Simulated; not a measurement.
Single-point calculation of Hf17WN24 (part 1 of 2)

Hf17WN24 (defect cell, 42 atoms in the cell), computed with DFT PBE, scalar-relativistic, plane waves, PAW, spin-polarised.

The structure derives from a Materials Project entry. Figures and captions count atoms from 1; the log counts them from 0 in places.

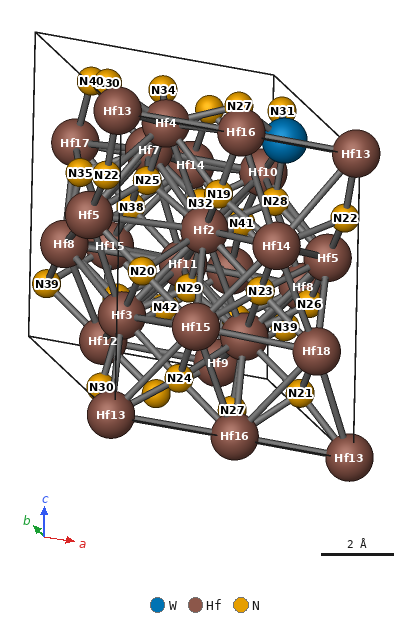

**Figure 1.** The input geometry (ball-and-stick view of the cell of the calculation, seen slightly off an axis; atoms are numbered from 1 in the order of the input). An atom can appear more than once, as a periodic image.

Input file:
```yaml
crystal:
  lattice:
    - [-3.40919, -5.904891, -1.0e-06]
    - [0.0, 1.968297, -8.411592]
    - [8.522975, -2.952445, 0.0]
  atoms:
    - { symbol: W, position: [0.826690164, 0.3873337753, 0.9227330106], spin: 0.2 }
    - { symbol: Hf, position: [0.4763849437, 0.3243382635, 0.5962192185] }
    - { symbol: Hf, position: [0.142753284, 0.3326483211, 0.2657148219] }
    - { symbol: Hf, position: [0.3105758326, 0.3375591992, 0.9198968733] }
    - { symbol: Hf, position: [0.9779630038, 0.2819222467, 0.5864234195] }
    - { symbol: Hf, position: [0.655082867, 0.3312499933, 0.2687526889] }
    - { symbol: Hf, position: [0.3603000717, 0.6588295326, 0.754328082] }
    - { symbol: Hf, position: [0.0163815509, 0.6609417731, 0.3955883489] }
    - { symbol: Hf, position: [0.6876420404, 0.7156688626, 0.0844718818] }
    - { symbol: Hf, position: [0.8466749861, 0.6773424108, 0.743839134] }
    - { symbol: Hf, position: [0.5131119162, 0.657861355, 0.4019946887] }
    - { symbol: Hf, position: [0.2124681987, 0.7291523323, 0.0867309214] }
    - { symbol: Hf, position: [-0.0006942712, 0.0410081875, -0.0033548832] }
    - { symbol: Hf, position: [0.6563083438, -0.0108262985, 0.6585249223] }
    - { symbol: Hf, position: [0.3346799207, 1.0101380047, 0.3413635915] }
    - { symbol: Hf, position: [0.5194187812, 0.0457194166, -0.002474942] }
    - { symbol: Hf, position: [0.1633215577, -0.0381314203, 0.6697838233] }
    - { symbol: Hf, position: [0.8341639395, 0.9902597674, 0.3360451729] }
    - { symbol: "N", position: [0.4582155867, 0.1223263176, 0.7652453481] }
    - { symbol: "N", position: [0.1524300167, 0.1393370614, 0.4643660766] }
    - { symbol: "N", position: [0.8202838105, 0.1303178938, 0.1589809046] }
    - { symbol: "N", position: [0.9842921506, 0.1127246248, 0.7634089464] }
    - { symbol: "N", position: [0.6497895633, 0.1448836419, 0.4679490462] }
    - { symbol: "N", position: [0.319510559, 0.1480939126, 0.1330607408] }
    - { symbol: "N", position: [0.262872716, 0.4053294851, 0.7074149974] }
    - { symbol: "N", position: [0.9514661985, 0.4078771801, 0.3990333806] }
    - { symbol: "N", position: [0.6099822919, 0.3268157093, 0.0218431037], spin: 0.2 }
    - { symbol: "N", position: [0.7967176395, 0.4036637901, 0.7142245446], spin: 0.2 }
    - { symbol: "N", position: [0.4420520486, 0.3934223749, 0.3819471205] }
    - { symbol: "N", position: [0.0578167511, 0.3219056517, 0.0206667229], spin: 0.2 }
    - { symbol: "N", position: [0.8927980364, 0.6056549373, 0.9715172271] }
    - { symbol: "N", position: [0.5560364675, 0.5961763247, 0.6240480561] }
    - { symbol: "N", position: [0.2129749259, 0.5865333298, 0.2657642462] }
    - { symbol: "N", position: [0.3870706784, 0.5882938367, 0.9748386447] }
    - { symbol: "N", position: [0.0822340533, 0.6795604662, 0.6349529224] }
    - { symbol: "N", position: [0.7128138346, 0.5871531792, 0.2681975743] }
    - { symbol: "N", position: [0.6851528007, 0.8647818168, 0.8782666767] }
    - { symbol: "N", position: [0.3622757944, 0.8570511549, 0.5147951251] }
    - { symbol: "N", position: [0.019380831, 0.8616714017, 0.2120325241] }
    - { symbol: "N", position: [0.1938904356, 0.879172367, 0.8984044792] }
    - { symbol: "N", position: [0.8201995094, 0.8482617854, 0.5284847437] }
    - { symbol: "N", position: [0.5167785669, 0.8641686355, 0.2039426962] }
magnetization:
  spin_polarized: true
basis:
  ecutwfc: 420
  fft_grid_basis: typed
kpoints:
  mp_grid: { grid: [2, 2, 2] }
hamiltonian:
  xc: pbe
  pseudopotentials: { kind: paw }
scf:
  occupations: { method: gaussian, width: 0.05 }
output:
  forces: true
  stress: false
  eigenvalues: true
  bader: true
  write_density: true
  volumetric_format: npy
  populations: true
```

Run on 4 threads of AMD EPYC (Zen 3), 32 GiB of memory available, shared host.

Launch command:
```bash
dft run input.yaml --threads 4 --pin off --max-ram 10240MiB --backend cpu --events-out ev --progress --plain --runs-dir out
```

Log:
```
Engine: dft, x86_64-unknown-linux-gnu
Pseudopotentials: kind: paw
Pseudopotential: W, paw, valence charge 14, recommended cutoff 420 eV (normal), W.paw
Pseudopotential: Hf, paw, valence charge 26, recommended cutoff 420 eV (normal), Hf.paw
Pseudopotential: N, paw, valence charge 5, recommended cutoff 420 eV (normal), N.paw
Functional definition: PBE
  parameter kappa = 0.804
  parameter beta = 0.06672455060314922
  exchange = pbe_x(kappa = kappa, mu = beta*pi^2/3)
  correlation = pbe_c(beta = beta)
Crystal: 42 atoms, lattice volume = 507.999 Å³
Basis set: ecut = 420 eV, 9963 PW (Γ), exchange–correlation on 96×120×128 points (8 copies of the dense FFT grid, shifted against one another)
Bands: 347, of which v1, the nominal top of the filled ones, is band 288 counted from 1 (287 counted from 0)
Symmetry: 1 space group operations
Space group: P1 (ITA 1), of the structure as read, at distance tolerance 8.0e-5 Å
Magnetic group: BNS 1.1 (UNI 1), of the structure as read, at distance tolerance 8.0e-5 Å
k-points: 8
Non-local potential: W, projectors of the file, l = 0: 3, l = 1: 2, l = 2: 2, l = 3: 1
Non-local potential: Hf, projectors of the file, l = 0: 3, l = 1: 2, l = 2: 2, l = 3: 3
Non-local potential: N, projectors of the file, l = 0: 2, l = 1: 2, l = 2: 1
PAW form: soft (Blöchl's): semilocal exchange-correlation on the pseudo side does not see the compensation charge
PAW one-centre angular grid: W, 590 points (default); XC on 64 Gauss nodes
PAW one-centre angular grid: Hf, 590 points (default); XC on 64 Gauss nodes
PAW one-centre angular grid: N, 110 points (default); XC on 64 Gauss nodes
Initial density: superposition of atomic densities (chi_scale 0.1, normalization cell, long waves kept (reshape's long-wave potential 0.63 eV rms))
Starting moments: Σ|m| = 0.8 μB on 4 of 42 sites
Initial wavefunctions: pseudopotential atomic-orbital guess
Functional: x = pbe(κ = 0.804, μ = 0.2195149727645171), c = pbe(β = 0.06672455060314922)
SCF iter   1: F=—  HF=-286935.730345 eV  |F-HF|=—  |Δ(HF+E_count)|=         —  Δρ=4.81e-2 (↑4.81e-2 ↓4.58e-2)  dr2=1.46e2  dr2_m=4.99e-2  M=0.075 μB ∫|m|=0.164 μB  β_m=0.30  ethr=3.10e-3  ⟨swp⟩=4.4  Hψ=20136  notcnv=0  defer=139
Mixer restart at iter 1: flushing history
preconditioner: auto → Kerker (q_TF=auto, 2.786 Å⁻¹)  [metal: Δε(μ)=0.005 eV  Ē_g=17.847 eV  σ=0.050 eV  W_gap=0.06  n_scr=184 (ndim 8)  ℏωp=38.3 eV  f_vac=0.000  D(μ)=11.81/eV (n_scr^D=68)]
spin=Collinear: Kerker preconditioning applied to the charge; magnetization (m = ρ↑ − ρ↓) channel mixes plain (no charge-response kernel on spin).
SCF iter   2: F=—  HF=-286928.744664 eV  |F-HF|=—  |Δ(HF+E_count)|=    6.99e0  Δρ=3.36e-2 (↑3.36e-2 ↓3.23e-2)  dr2=8.33e1  dr2_m=3.40e-2  M=0.008 μB ∫|m|=0.092 μB  β_m=0.61  ethr=3.10e-3  ⟨swp⟩=2.0  Hψ=6933  notcnv=0  defer=828
preconditioner: auto → Resta (q_TF=auto, 2.786 Å⁻¹)  ε∞=5.7  [insulator: Δε(μ)=0.049 eV  Ē_g=17.736 eV  σ=0.050 eV  W_gap=0.52  n_scr=184 (ndim 8)  ℏωp=38.3 eV  f_vac=0.000  D(μ)=5.30/eV (n_scr^D=22)  ε∞_Penn≈5.7]
spin=Collinear: Resta preconditioning applied to the charge; magnetization (m = ρ↑ − ρ↓) channel mixes plain (no charge-response kernel on spin).
SCF iter   3: F=—  HF=-286922.461604 eV  |F-HF|=—  |Δ(HF+E_count)|=    6.28e0  Δρ=1.00e-2 (↑1.00e-2 ↓9.97e-3)  dr2=4.36e0  dr2_m=3.93e-4  M=-0.011 μB ∫|m|=0.061 μB  β_m=0.63  ethr=3.10e-3  ⟨swp⟩=6.0  Hψ=16066  notcnv=0  defer=832
SCF iter   4: F=—  HF=-286923.340263 eV  |F-HF|=—  |Δ(HF+E_count)|=   8.79e-1  Δρ=5.63e-3 (↑5.53e-3 ↓5.63e-3)  dr2=8.79e-1  dr2_m=1.88e-4  M=-0.003 μB ∫|m|=0.021 μB  β_m=0.80  ethr=7.57e-4  ⟨swp⟩=4.7  Hψ=11304  notcnv=0  defer=834
SCF iter   5: F=—  HF=-286923.970256 eV  |F-HF|=—  |Δ(HF+E_count)|=   6.30e-1  Δρ=3.40e-3 (↑3.39e-3 ↓3.40e-3)  dr2=2.56e-1  dr2_m=4.84e-6  M=-0.001 μB ∫|m|=0.005 μB  β_m=0.70  ethr=1.53e-4  ⟨swp⟩=5.6  Hψ=12665  notcnv=0  defer=833
SCF iter   6: F=—  HF=-286923.840241 eV  |F-HF|=—  |Δ(HF+E_count)|=   1.30e-1  Δρ=1.32e-3 (↑1.29e-3 ↓1.32e-3)  dr2=3.55e-2  dr2_m=1.10e-5  M=-0.000 μB ∫|m|=0.004 μB  β_m=0.83  ethr=4.44e-5  ⟨swp⟩=4.4  Hψ=11679  notcnv=0  defer=831
SCF iter   7: F=—  HF=-286923.881349 eV  |F-HF|=—  |Δ(HF+E_count)|=   4.11e-2  Δρ=7.58e-4 (↑7.56e-4 ↓7.58e-4)  dr2=1.81e-2  dr2_m=1.94e-7  M=-0.000 μB ∫|m|=0.001 μB  β_m=0.71  ethr=6.16e-6  ⟨swp⟩=3.2  Hψ=10780  notcnv=0  defer=827
SCF iter   8: F=—  HF=-286923.879122 eV  |F-HF|=—  |Δ(HF+E_count)|=   2.23e-3  Δρ=2.49e-4 (↑2.46e-4 ↓2.49e-4)  dr2=1.43e-3  dr2_m=1.19e-7  M=-0.000 μB ∫|m|=0.001 μB  β_m=0.79  ethr=3.14e-6  ⟨swp⟩=2.0  Hψ=9958  notcnv=0  defer=827
SCF iter   9: F=—  HF=-286923.880246 eV  |F-HF|=—  |Δ(HF+E_count)|=   1.12e-3  Δρ=1.32e-4 (↑1.31e-4 ↓1.32e-4)  dr2=4.35e-4  dr2_m=1.76e-8  M=-0.000 μB ∫|m|=0.000 μB  β_m=0.78  ethr=2.48e-7  ⟨swp⟩=2.1  Hψ=10021  notcnv=0  defer=827
SCF iter  10: F=—  HF=-286923.880363 eV  |F-HF|=—  |Δ(HF+E_count)|=   1.16e-4  Δρ=4.96e-5 (↑4.96e-5 ↓4.94e-5)  dr2=5.56e-5  dr2_m=9.75e-9  M=-0.000 μB ∫|m|=0.000 μB  β_m=0.79  ethr=7.55e-8  ⟨swp⟩=2.4  Hψ=9036  notcnv=0  defer=827
SCF iter  11: F=—  HF=-286923.880658 eV  |F-HF|=—  |Δ(HF+E_count)|=   2.95e-4  Δρ=2.02e-5 (↑2.02e-5 ↓2.02e-5)  dr2=1.06e-5  dr2_m=7.43e-10  M=-0.000 μB ∫|m|=0.000 μB  β_m=0.78  ethr=9.65e-9  ⟨swp⟩=2.1  Hψ=9884  notcnv=0  defer=827
SCF iter  12: F=—  HF=-286923.880661 eV  |F-HF|=—  |Δ(HF+E_count)|=   3.00e-6  Δρ=1.15e-5 (↑1.15e-5 ↓1.15e-5)  dr2=2.72e-6  dr2_m=1.30e-10  M=-0.000 μB ∫|m|=0.000 μB  β_m=0.72  ethr=1.84e-9  ⟨swp⟩=2.2  Hψ=9919  notcnv=0  defer=827
SCF iter  13: F=—  HF=-286923.880661 eV  |F-HF|=—  |Δ(HF+E_count)|=   2.92e-7  Δρ=3.29e-6 (↑3.25e-6 ↓3.29e-6)  dr2=2.60e-7  dr2_m=3.21e-11  M=-0.000 μB ∫|m|=0.000 μB  β_m=0.71  ethr=4.72e-10  ⟨swp⟩=2.0  Hψ=9010  notcnv=0  defer=827
SCF iter  14: F=—  HF=-286923.880661 eV  |F-HF|=—  |Δ(HF+E_count)|=   1.70e-7  Δρ=1.44e-6 (↑1.44e-6 ↓1.44e-6)  dr2=4.74e-8  dr2_m=8.44e-12  M=-0.000 μB ∫|m|=0.000 μB  β_m=0.72  ethr=4.52e-11  ⟨swp⟩=2.0  Hψ=10162  notcnv=0  defer=827
SCF iter  15: F=-286923.880661 eV  HF=-286923.880661 eV  |F-HF|=6.34e-9  |Δ(HF+E_count)|=   8.67e-9  Δρ=8.44e-7 (↑8.44e-7 ↓8.44e-7)  dr2=1.53e-8  dr2_m=3.15e-12  M=-0.000 μB ∫|m|=0.000 μB  ethr=8.22e-12  ⟨swp⟩=12.5  Hψ=28360  notcnv=0
SCF 1 converged in 15 iterations: F = -286923.880661 eV  dr2 = 1.53e-8
  greatest PAW one-centre occupation: 1.000 electrons in one spin orbital (limit 2), on the W atom at site 0 (counted from 0), in its partial waves of l = 0
```

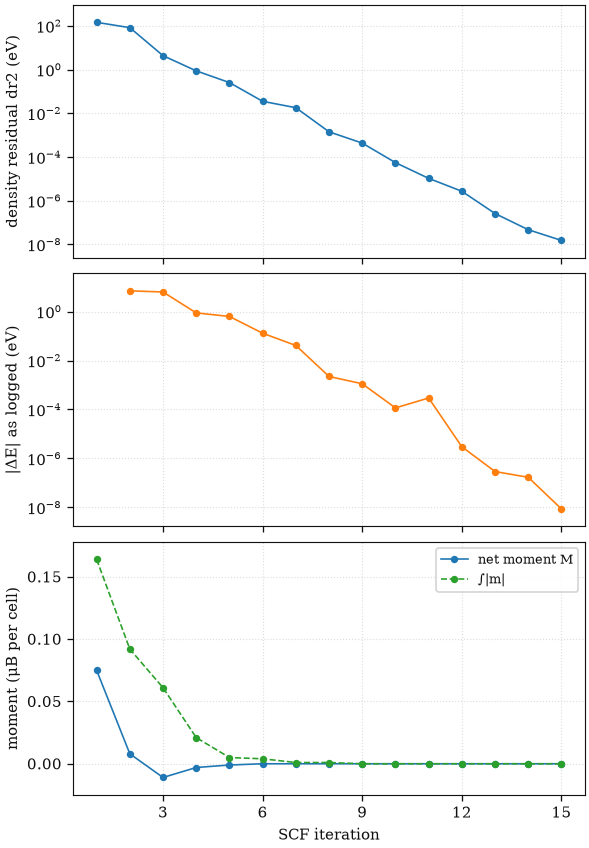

**Figure 2.** Convergence of the self-consistent field: density residual dr2, size of the energy change and magnetic moment against the SCF iteration. The residual falls at every step. The net moment stays at 0.0 μB per cell, and ∫|m| falls to zero.

```
WARN: the starting moments were not kept: the SCF closed with an absolute magnetisation of 1.1e-5 μB, where they sum to 0.8 μB in size (4 sites). That is at most 0.1 of that sum. Measured as dr2_m measures the in/out step, that magnetisation stands 3.5e-12 eV from none, at or under the dr2_threshold of 1.0e-7 eV: it is no larger than a step whose dr2_m would equal this threshold. The system may hold no moment; this SCF shows only that its start led to no more than that. To try another start: raise the starting moments (crystal.atoms[].spin, magnetization.per_species, magnetization.initial_magnetization, or on a non-collinear deck that types none of these the spinor_matrix: blocks that start its atoms; where the total moment is fixed, keep their sum and leave initial_magnetization as it is; typed ones take the place of any that the run laid by itself, positive ones on a crystal's lanthanoids without a Hubbard term where scf.initial_density.shell_occupations: [] is typed) or, if the notice of its spin-set hold's release reads "site moments contracting" or "site moments show no strong build", lengthen the hold (scf.mixing.spin_hold: { on: { confirm: 4 } }). Each may lead to a state that holds a moment. A second SCF, from the converged charge density, with the starting moments and any scf.initial_density.shell_occupations laid on it anew, would have followed, and was not run: the deck does not ask for one (magnetization.retry_lost_moments is false, the default). To let it run, set magnetization.retry_lost_moments: true and run the deck again, where that key's refused combinations let it; where memory then withholds it, that run's warning says so.
SCF converged after 15 iterations
Magnetization: -0.0000 μB (288.0000 up, 288.0000 down)
Absolute magnetization: 0.0000 μB (∫|ρ↑−ρ↓|, with the PAW one-centre terms)
Spin contamination: 0.0000 ħ² per cell (⟨S²⟩ above its minimum at these occupations)
Per-site moments (μB) at R_I (Å): [(-5.91286211193168e-7, 0.7628108820224262), (-3.2333446868714674e-8, 0.8456255508360199), (-6.356290659302708e-8, 0.8479657382267785), (-1.0605082847314277e-7, 0.8381616257586635), (-1.7298337781450814e-8, 0.856292441874682), (-5.621325193784401e-8, 0.8481214540906653), (-6.923979489404653e-9, 0.8430840185906269), (-1.778325560109212e-8, 0.8654898212650958), (-1.0840723500432678e-7, 0.8504331860226276), (-3.9922821430221896e-8, 0.8368305772542194), (3.169820283127355e-9, 0.863336836003383), (-9.93469130491836e-9, 0.8674357136252733), (-5.252825615163504e-7, 0.9185106911000934), (-1.0643968184390031e-7, 0.9127981187172818), (-2.647228638875235e-8, 0.8776694387452294), (-5.123670346084962e-7, 0.9208710880784293), (-5.340483987102173e-8, 0.8994850985657701), (-7.238694986939267e-8, 0.855369291065792), (-3.288289612174127e-8, 0.9012397148008615), (4.2004387739238334e-8, 0.9135324411281517), (8.516622839349604e-8, 0.855369291065792), (-3.315801308170322e-8, 0.8994850985657701), (-2.0453304181353614e-8, 0.9320919767541579), (3.754267470327201e-8, 0.9296248937644294), (-4.18633634615799e-8, 0.8381616257586635), (-8.34967921518273e-8, 0.8563700876635966), (2.7250284920694513e-7, 0.7739072189928174), (1.527137707596343e-7, 0.7722073240427818), (-2.3840528358409203e-8, 0.8456255508360199), (3.2292586501928046e-7, 0.76985193940367), (1.7195093659210465e-7, 0.7628108820224262), (-1.2852076659450034e-9, 0.8368305772542194), (-4.6102229547461986e-8, 0.8654898212650958), (-3.138813088764047e-8, 0.8699833724475942), (-4.7690414136856554e-8, 0.8384515518145477), (-3.1595834812447554e-8, 0.8504331860226276), (1.9585865747098834e-7, 0.9564034630517743), (-4.9542905749973416e-8, 0.8776694387452294), (7.399101275575342e-8, 0.9207417776129564), (-1.1036518279324072e-7, 0.9124541451928871), (-9.576266381621185e-10, 0.9094429874244017), (4.4856885015136885e-8, 0.9051801424763067)]
Free energy (F): -286923.880661 eV
Harris-Foulkes:  -286923.880661 eV  (|F-HF|=6.34e-9)
Internal energy: -286923.874741 eV  (E = F + TS)
E sigma→0 (E₀):  -286923.877701 eV
Entropy (-TS):   -0.005920 eV (-0.141 meV/atom)
Fermi energy:    19.528182 eV
--- Per-component energies (eV) ---
  E_band       = 1163.299841
  E_kinetic    = 10765.880528
  E_local      = -93005.835283  (includes V_loc(G=0)·N_el)
  E_nonlocal   = -20042.115530
  E_hartree    = 43215.395417
  E_xc         = -6818.366656
  E_vxc        = -6609.701772  (∫ρ·V_xc dr)
  E_paw        = -129379.606705  (= ΣΔE_a)
  E_vpaw       = 23624.275895  (= ΣTr[D̂ρ^β])
  E_aug_tail   = 0.002249  (compensation charges beyond the density's cutoff)
  E_ewald      = -91659.228760
  E_smearing   = -0.005920  (= −TS)
  E_closure    = -0.000000  (closes the sum)
  Σ components = -286923.880661   (vs F -286923.880661, Δ=0.00e0)
--- Forces (eV/Å), atoms counted from 1 ---
  atom   1  W     -0.00232987     0.01876442    -0.00053964
  atom   2  Hf    -0.00357934    -0.00547646     0.00052136
  atom   3  Hf    -0.00424243     0.01761985     0.00336542
  atom   4  Hf    -0.01666066     0.00962161    -0.01033198
  atom   5  Hf     0.01548067     0.00667225     0.00164144
  atom   6  Hf    -0.00425943    -0.00487375     0.00278439
  atom   7  Hf     0.00982423    -0.00728800     0.00335751
  atom   8  Hf    -0.00224977     0.00640060    -0.00074464
  atom   9  Hf    -0.00457823    -0.00466481    -0.00024916
  atom  10  Hf    -0.00175705     0.00664857    -0.01573676
  atom  11  Hf    -0.00296562    -0.00102429    -0.00452247
  atom  12  Hf    -0.00923231     0.01229003    -0.00409833
  atom  13  Hf     0.00350616     0.01771215    -0.00517076
  atom  14  Hf     0.00113677    -0.00488680    -0.01902248
  atom  15  Hf     0.01025728     0.00051922    -0.00552506
  atom  16  Hf    -0.01726987    -0.00474616     0.00163892
  atom  17  Hf    -0.00043801    -0.00581918     0.01231936
  atom  18  Hf    -0.00141982    -0.00029502    -0.00427745
  atom  19  N     -0.00045410     0.00352894     0.00216886
  atom  20  N      0.00325933    -0.00096958    -0.00022544
  atom  21  N      0.01564987    -0.00937815     0.00324720
  atom  22  N     -0.01285823     0.00042404     0.00967047
  atom  23  N      0.00229399    -0.00068848     0.00739802
  atom  24  N      0.01257143    -0.01144865     0.01008163
  atom  25  N      0.00230020    -0.00539986     0.00301311
  atom  26  N     -0.00562148     0.00178400    -0.00409430
  atom  27  N     -0.00137002    -0.00401279    -0.00869140
  atom  28  N     -0.00509181    -0.01533308     0.00196802
  atom  29  N     -0.00346612     0.00252308     0.00001240
  atom  30  N      0.00053077    -0.01258410    -0.00129518
  atom  31  N      0.00885933    -0.00827216     0.01037997
  atom  32  N      0.00330673     0.00971294     0.00226406
  atom  33  N      0.00613923    -0.00483410    -0.00533675
  atom  34  N      0.00269151     0.00444431     0.00205149
  atom  35  N     -0.00484107    -0.00847138     0.00040363
  atom  36  N      0.00274522    -0.00091377    -0.00191394
  atom  37  N      0.00506993     0.00109077     0.00451372
  atom  38  N      0.00215130    -0.00811189     0.00093026
  atom  39  N     -0.00546836     0.00004172     0.00040797
  atom  40  N      0.00661544    -0.00102245     0.00833755
  atom  41  N      0.00103923     0.00805653    -0.00073366
  atom  42  N     -0.00526231     0.00265329    -0.00003981
  max |Σ_I F_I| component: 7.25e-5 eV/Å
--- Band table (eV; the first three rows and the last of 16) ---
```
